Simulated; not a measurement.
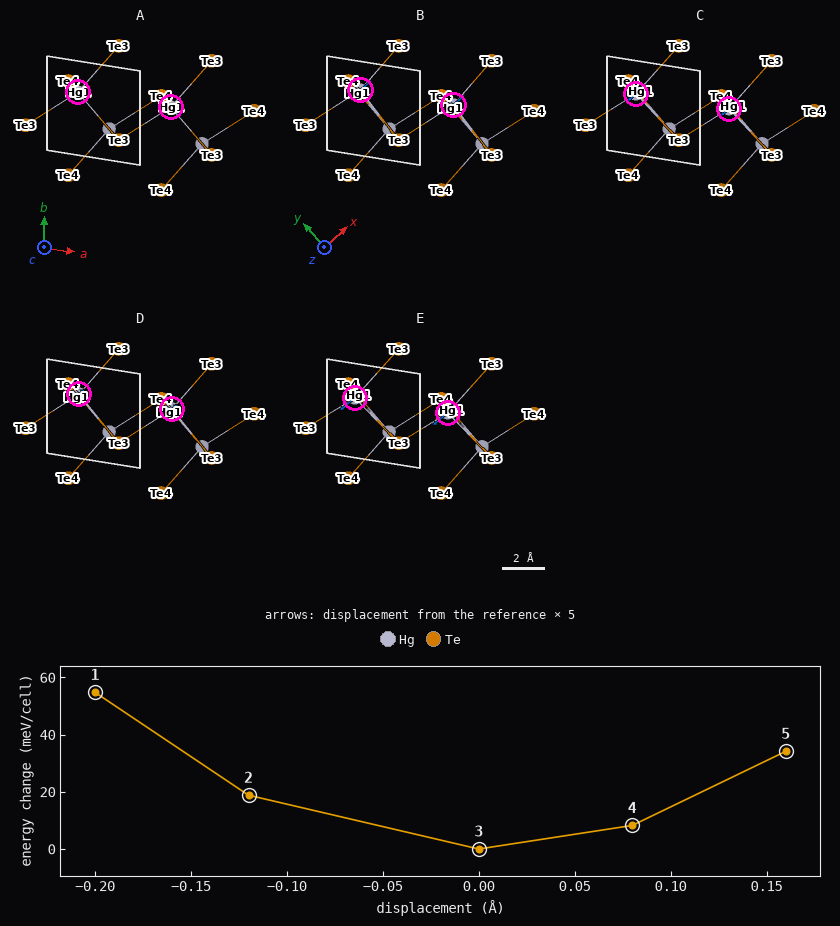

Solid HgTe (Cmcm): a Hg atom (one in each cell of 4 atoms) is moved along Cartesian [1 0 0], all else fixed. The frames are shuffled; the numbered points of the plot belong to them. The picture is a ball-and-stick view of the cell of the calculation, repeated 2 × 1 × 1 with one cell outlined, seen along the c axis. The ringed atoms are those of the scanned coordinate. Blue arrows: displacements from the reference.

Method: DFT PBE, scalar-relativistic, plane waves, PAW. Set-up: plane-wave cutoff 420 eV; k-point mesh 10 × 10 × 8; occupations gaussian; smearing width 0.15 eV; no spin polarisation. Energies (free energies at the smearing named) are counted from the relaxed crystal.

### Which frame belongs to which numbered point?

Point 1 is frame E (the displacement −0.20 Å, 54.8 meV/cell); 2 is frame C (the displacement −0.12 Å, 18.8 meV/cell); 3 is frame A (the displacement 0.00 Å, 0.0 meV/cell); 4 is frame D (the displacement 0.08 Å, 8.2 meV/cell); 5 is frame B (the displacement 0.16 Å, 34.2 meV/cell). The lowest computed point lies at the displacement 0.00 Å (0.0 meV/cell). At the ends of the scan the energy is 54.8 meV/cell (−0.20 Å) and 34.2 meV/cell (0.16 Å). A fit over the points gives a curvature at zero of about 2.7 eV/Å². At the highest point the shortest interatomic distance is 2.80 Å, against 3.00 Å in the reference. The distortion takes the space group from Cmcm to Pm.

Timing: 5 of the runs behind this (PBE single point; inputs of 4 atoms) took 17 to 43 s of wall time each (median 30 s), on one thread of AMD EPYC 9R45 (Zen 5). Launch command: `dft run input.yaml --threads 1 --pin off --max-ram 2560MiB --backend cpu --events-out ev --progress --plain --runs-dir out`. The hosts were shared with other jobs. The program was a development build.
